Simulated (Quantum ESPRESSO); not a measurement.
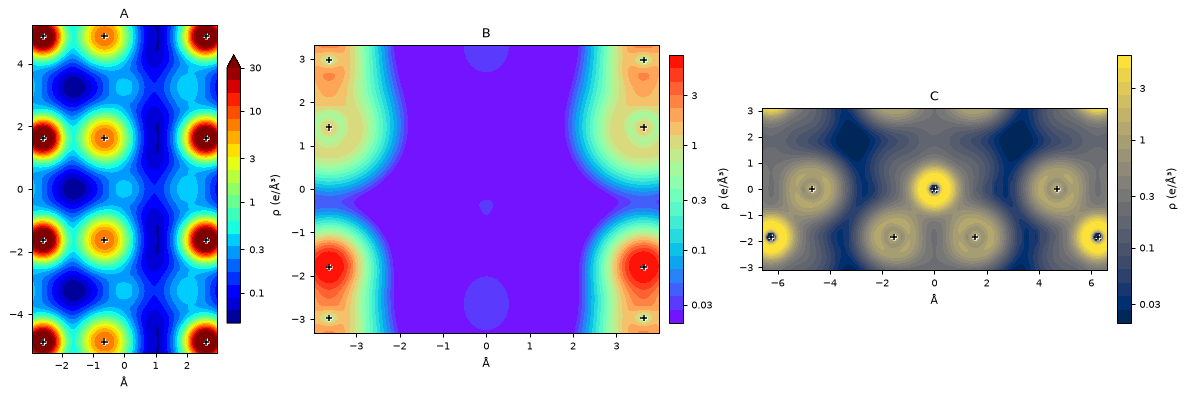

The valence pseudo-density of 3 systems, each on a plane through atoms (crosses mark nuclei in the plane).

Level of theory: Kohn-Sham DFT of a periodic cell, PBEsol, GBRV 1.5 PBEsol (Quantum ESPRESSO 7.5).

System 1: CSO, the (101̄) plane of the conventional cell. Space group Cm; a cell that goes back to a database of computed crystals (as listed there, or changed since), not necessarily the ambient phase; not relaxed (largest force 0.7 eV/Å).

```yaml
crystal:
  lattice:
    - [5.20143, 0.00000, 0.00000]
    - [0.00000, 7.25572, 0.00000]
    - [-0.93099, 0.00000, 4.14162]
  atoms:
    - { symbol: S, position: [0.31168, 0.00000, 0.99850] }
    - { symbol: S, position: [0.81168, 0.50000, 0.99850] }
    - { symbol: O, position: [0.28374, 0.50000, 0.43643] }
    - { symbol: O, position: [0.78374, 0.00000, 0.43643] }
    - { symbol: C, position: [0.08039, 0.50000, 0.24835] }
    - { symbol: C, position: [0.58039, 0.00000, 0.24835] }
```

System 2: ZnO, the (11̄0) plane of the conventional cell. Space group P6₃mc.

System 3: WS₂, the (110) plane of the conventional cell. Space group P6₃/mmc; computed pressure about −3 GPa in this cell.

```yaml
crystal:
  lattice:
    - [3.18000, 0.00000, 0.00000]
    - [-1.59000, 2.75396, 0.00000]
    - [0.00000, 0.00000, 12.50000]
  atoms:
    - { symbol: W, position: [0.66667, 0.33333, 0.75000] }
    - { symbol: W, position: [0.33333, 0.66667, 0.25000] }
    - { symbol: S, position: [0.66667, 0.33333, 0.37500] }
    - { symbol: S, position: [0.33333, 0.66667, 0.87500] }
    - { symbol: S, position: [0.66667, 0.33333, 0.12500] }
    - { symbol: S, position: [0.33333, 0.66667, 0.62500] }
```

Which map belongs to which system?

Answer. Panel A is system 2, ZnO: the plane holds Zn and O. Zn–O (1.97 Å): the density is about 0.59 e/Å³ at the midpoint. Panel B is system 1, CSO: the plane holds S, O and C. C–O (1.18 Å): ρ is about 3.6 e/Å³ halfway. Panel C is system 3, WS₂: the plane holds W and S. W–S (2.41 Å): ρ at the midpoint is about 0.63 e/Å³.

Run times: 3 timed runs behind this (PBEsol single point; inputs of 3 to 6 atoms) took 25 to 89 s of wall time each, on 2 MPI ranks of Arm Neoverse V2 or Intel Xeon 6975P-C (Granite Rapids). The hosts were shared with other jobs, which can slow a run.
